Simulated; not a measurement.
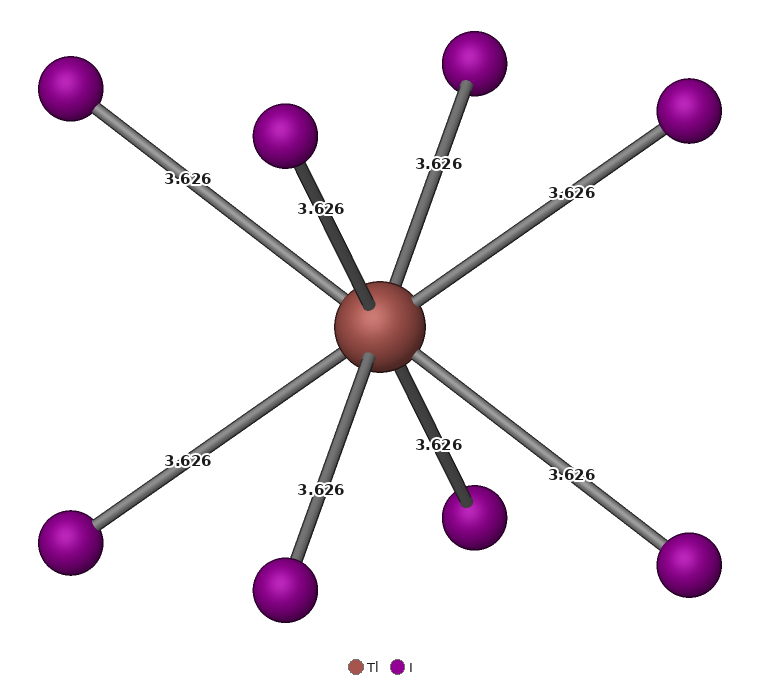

The surroundings of site Tl1 (at 0.000, 0.000, 0.000) in TlI (Pm-3m, No. 221), with bond lengths in Å.

Source of the atomic positions: a calculation's input that goes back to an entry of the Crystallography Open Database (an earlier step may have relaxed or displaced it).

```yaml
crystal:
  lattice:
    - [4.18642, 0.00000, 0.00000]
    - [0.00000, 4.18642, 0.00000]
    - [0.00000, 0.00000, 4.18642]
  atoms:
    - { symbol: Tl, position: [0.00000, 0.00000, 0.00000] }
    - { symbol: I, position: [0.50000, 0.50000, 0.50000] }
```

Bond valence s = exp((R0 − d)/b), R0 fitted to published crystal structures with b = 0.37 Å; R0 in Å: Tl+–I 2.827.

Calculate the bond-valence sum of Tl1 from the bonds drawn.

8 × 0.115 = 0.92 v.u., against a formal valence of 1: a close match.

And over the whole structure?

```
site              x, y, z  formal valence  bond-valence sum  difference
 Tl1  0.000, 0.000, 0.000              +1              0.92       -0.08
  I1  0.500, 0.500, 0.500              −1              0.92       -0.08
```

These sums include all anions within 5 Å. The global instability index (root mean square of the differences over all atoms) is 0.08 v.u.: little strain. The cell was not relaxed for this table, and a volume that is off by a few per cent shifts all sums together.

The HSE06 single point behind this (2 atoms in its input) needed 6.7 s of wall time on 4 threads (processor not recorded). Command: `dft run input.yaml --threads 4 --pin off --max-ram 3686MiB --backend cpu --events-out ev --progress --plain --runs-dir out`. The program was a development build.
